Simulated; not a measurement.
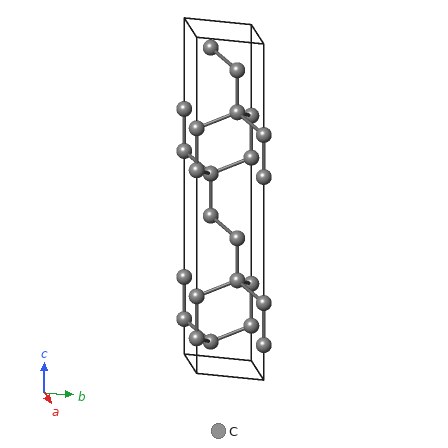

System: C, space group Fd-3m (No. 227). The picture shows the cell.

Starting cell:
```xyz
12
Lattice="1.7834 -1.7834 0.0000 1.7834 0.0000 -1.7834 7.1336 7.1336 7.1336" Properties=species:S:1:pos:R:3 pbc="T T T"
C     4.3101    0.7433    0.7433
C     0.7433    0.7433    0.7433
C     4.3101    2.5267    2.5267
C     7.8769    4.3101    4.3101
C     7.8769    2.5267    2.5267
C     7.8769    6.0935    6.0935
C     5.2018    1.6350    1.6350
C     5.2018   -0.1484   -0.1484
C     5.2018    3.4184    3.4184
C     8.7686    5.2018    5.2018
C     5.2018    5.2018    5.2018
C     1.6350   -0.1484   -0.1484
```

How it was computed, with an electronic-structure code: rigid opening of a crystal across a plane by lengthening cell vector c along the normal, one cut a cell, unrelaxed, by plane-wave density functional theory with PAW datasets, free energies less that of the undisturbed cell; scalar-relativistic. Level: r2SCAN, no spin polarisation.

- wave cutoff: 500 eV
- k mesh: 10×10×2
- occupations: Gaussian
- smearing width: 0.05 eV
- k shift: (0, 0, 0) (mesh steps)
- start: as given
- height of the cut: 0 (fraction of cell vector c)

What does the calculation give for the separation energy, traction and gap on the k mesh against opening? The opening takes the values −0.30, −0.15, 0.00, 0.25, 0.50, 0.75, 1.00, 1.50, 2.00, 3.00, 6.00 Å.

The energy levels off at about 15500 mJ/m², the work of separating the two rigid halves, or 7770 mJ/m² for each new face on average. The energy rises on both sides of the starting structure, which is therefore the lowest of these points. The separation energy is 5514.4 mJ/m² at opening −0.30 Å and 15547.0 mJ/m² at 6.00 Å; the lowest computed point is at opening 0.00 Å (0.0 mJ/m²). The traction goes from −488 GPa at opening −0.30 Å to 0 GPa at 6.00 Å, not monotonically, with a high of 106 GPa at 0.50 Å.

```
opening (Å)  separation energy (mJ/m²)  traction (GPa)  gap on the k mesh (eV)
      -0.30                     5514.4            -488                   4.125
      -0.15                      994.1            -155                   4.320
       0.00                        0.0               2                   4.400
       0.25                     1485.8              94                   4.050
       0.50                     4069.6             106                   3.208
       0.75                     6615.0              96                   2.155
       1.00                     8817.3              80                   1.408
       1.50                    12036.1              50                   0.507
       2.00                    13939.7              28                   0.000
       3.00                    15355.5               5                   0.000
       6.00                    15547.0               0                   0.000
```

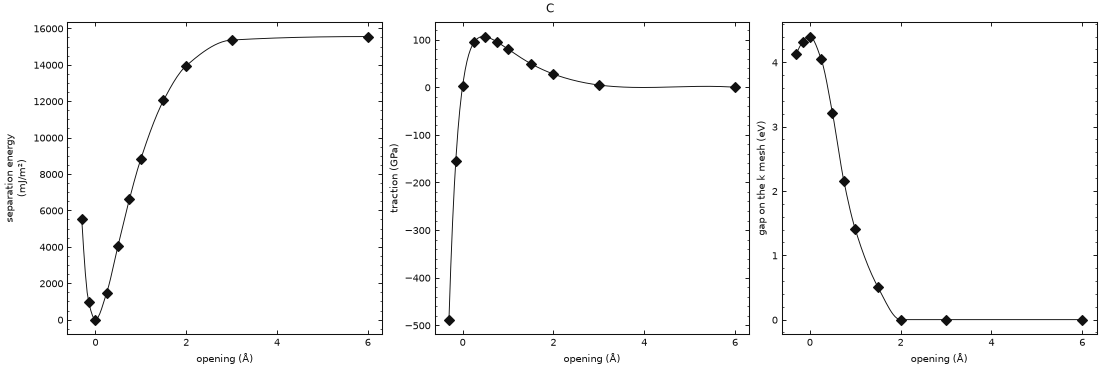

Keep in mind: gap closes along the scan on a mesh chosen for the insulator; reference crystal is not relaxed.

Cost: 11 of the runs behind this (r2SCAN single point; inputs of 12 atoms) took 4.5 to 9.3 s of wall time each (median 5.3 s), on 2 threads of Intel Xeon Platinum 8375C (Ice Lake). Launch command: `dft run input.yaml --threads 2 --pin off --max-ram 5120MiB --backend cpu --events-out ev --progress --plain --runs-dir out`. The hosts were shared, so the times are rough. The program was a development build.
